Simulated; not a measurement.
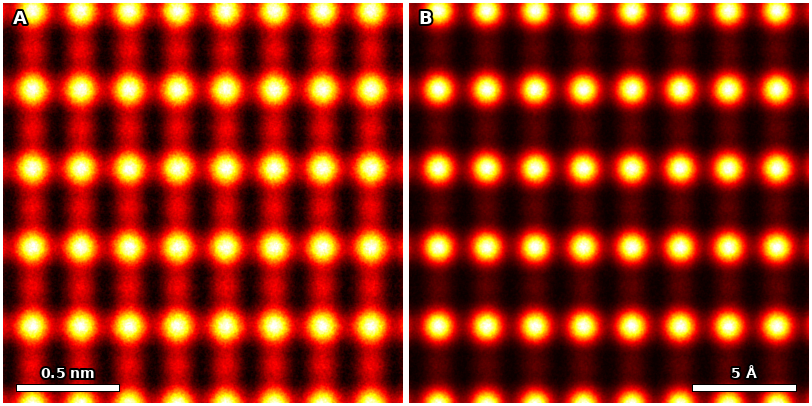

Two simulated images of the same area of CsCl (Fm-3m, No. 225) along [211], with a probe of 1.30 Å. One is incoherent Z contrast (Z^1.7 per atom), the other the projected potential of neutral atoms blurred by the probe (iDPC-like, thin sample). Brightness is counted from the darkest point of the image. Shot noise was added. Structure used: the end point of a relaxation with the program, DFT LDA, scalar-relativistic, plane waves, PAW.

**Which panel is which, and how can one tell?**

B is the Z-contrast image and A the potential image. The columns of 1 Cl per repeat reach about 11 % of the brightest peak (1 Cs) in B but about 34 % in A, mainly since the potential grows much more slowly with atomic number.

Cost: the LDA cell relaxation behind this (2 atoms in its input) took 16 s on one thread of AMD EPYC (Zen 3), with a peak memory of 0.36 GiB. The host was shared with other jobs. The program was a development build.
